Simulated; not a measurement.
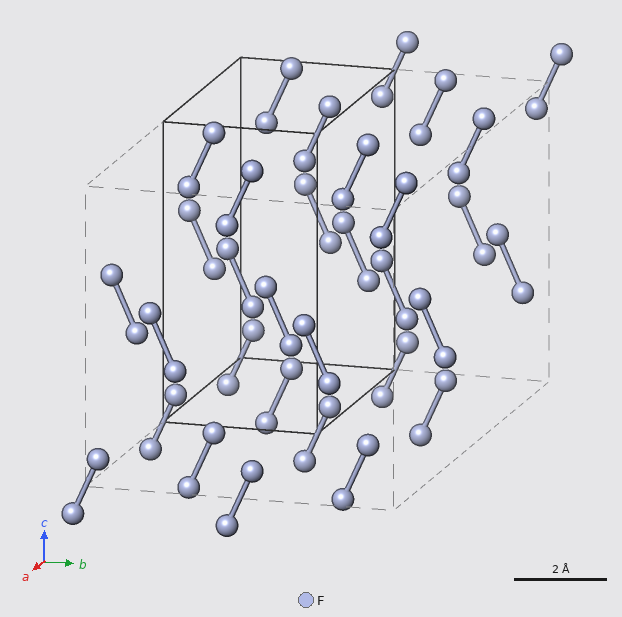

We look at a ball-and-stick model of the crystal slightly off an axis. The structure is repeated 2×2×1 times; solid lines mark one conventional unit cell. Outside the box, the atoms bonded to those within are drawn.

F, space group Cmce (No. 64), a = 5.82 Å, b = 3.54 Å, c = 6.82 Å, α = 90.00°, β = 90.00°, γ = 90.00°.

Setup: unnamed code, DFT PBEsol, scalar-relativistic, plane waves, PAW; a cutoff energy of 420 eV, k-points about 0.27 Å⁻¹ apart, Gaussian smearing of 0.02 eV, no spin polarisation.

Classify it as metallic or gapped, with the value.

Answer. An insulator at this level, with a gap of 3.12 eV.

What is the pressure at this volume?

Answer. The computed pressure is 0.0 GPa, close to zero.

The structure was taken from a structure as deposited in the Crystallography Open Database, with elements exchanged, so it need not be a known form of the compound. Earlier steps of the study may have refined or changed the cell and positions. It went into a calculation with the program.

Run time: the run behind this (8 atoms in its input, 3 SCF iterations) took 12 s of wall time on one thread of Intel Xeon 6975P-C (Granite Rapids), with a peak memory of 0.46 GiB. The host was shared, so the time is rough. The program was a development build.
